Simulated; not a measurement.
Read the following structure.

```cif
data_structure
_symmetry_space_group_name_H-M 'P 1'
_symmetry_Int_Tables_number 1
_cell_length_a 3.1303
_cell_length_b 3.1303
_cell_length_c 3.1303
_cell_angle_alpha 90.000
_cell_angle_beta 90.000
_cell_angle_gamma 90.000
_cell_volume 30.67
loop_
_atom_site_label
_atom_site_type_symbol
_atom_site_fract_x
_atom_site_fract_y
_atom_site_fract_z
_atom_site_occupancy
Ti1 Ti 0.50000 0.50000 0.50000 1
Pd1 Pd 0.00000 0.00000 0.00000 1
```

Characterise the structure given above.

The solid is TiPd. The structure has Pm-3m (No. 221) symmetry and a primitive cubic lattice. Its structure type: caesium chloride (CsCl, B2) type. One cell contains 1 Ti, 1 Pd, 2 atoms in all. Each Ti has eight Pd in a cubic arrangement at 2.71 Å. Pd is linked to eight Ti in a cubic arrangement at 2.71 Å. Some metal-metal contacts may not be counted. The bonds build a three-dimensional framework.

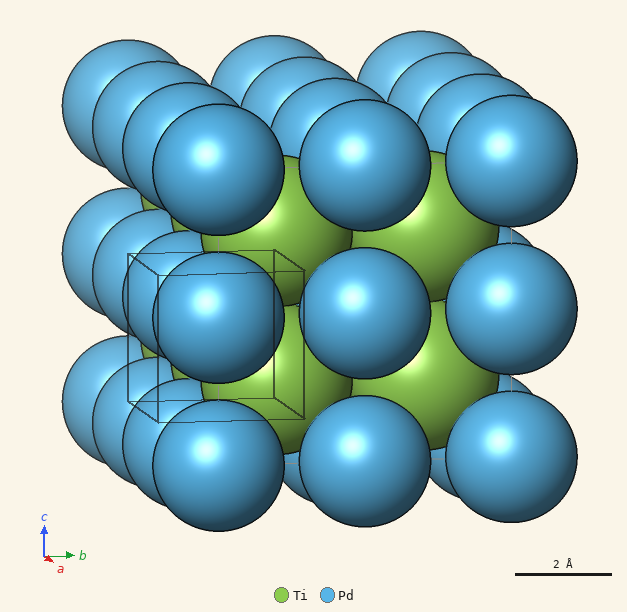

We look at a space-filling model of the crystal slightly off an axis. A block of 3×2×2 cells is shown, with one conventional unit cell in solid outline. Colours: titanium green, palladium blue.

Provenance: a structure as deposited in the Crystallography Open Database. Atoms and cell were optimised with the program, DFT PBE+D3(BJ), scalar-relativistic, plane waves, PAW.

Cost: the PBE+D3(BJ) cell relaxation behind this (2 atoms in its input) took 14 s of wall time on one thread of Intel Xeon Platinum 8488C (Sapphire Rapids). Launch command: `dft run input.yaml --threads 1 --pin off --max-ram 2560MiB --backend cpu --events-out ev --progress --plain --runs-dir out`. The host was shared, and the program was a development build.
